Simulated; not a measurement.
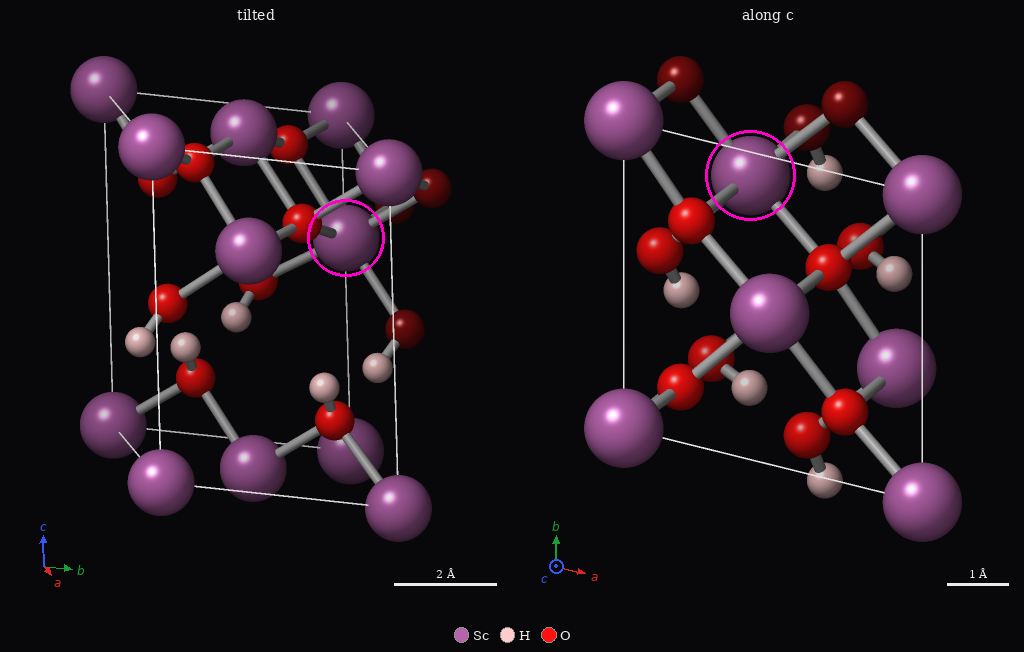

The figure gives a ball-and-stick picture of the atoms, viewed slightly off an axis and along the c axis. The outline marks the unit cell. The neighbours of the ringed atom that lie outside the box are added in fainter colours.

The cell measures a = 5.19 Å, b = 5.19 Å, c = 6.66 Å, α = 98.84°, β = 98.84°, γ = 102.20°.

The composition is ScHO2.

Q: How many neighbours does H have, and of what kind?

A: Each H has one O at about 1.0 to 1.1 Å.

Q: Describe the circled atom and its bonds.

A: It is a scandium atom, bonded to six O at about 2.1 to 2.2 Å.

Q: How far does the bonding extend?

A: The contacts within bonding distance build ScHO2 layers parallel to (001).

The structure was taken from a structure listed in the Materials Project. The cell is a frame of a molecular-dynamics run on it. It went into a calculation with the program.

At this level of theory the cell isn't at rest (force components up to 1.2 eV/Å), so its distances can differ from those at equilibrium, the more so the softer the solid.
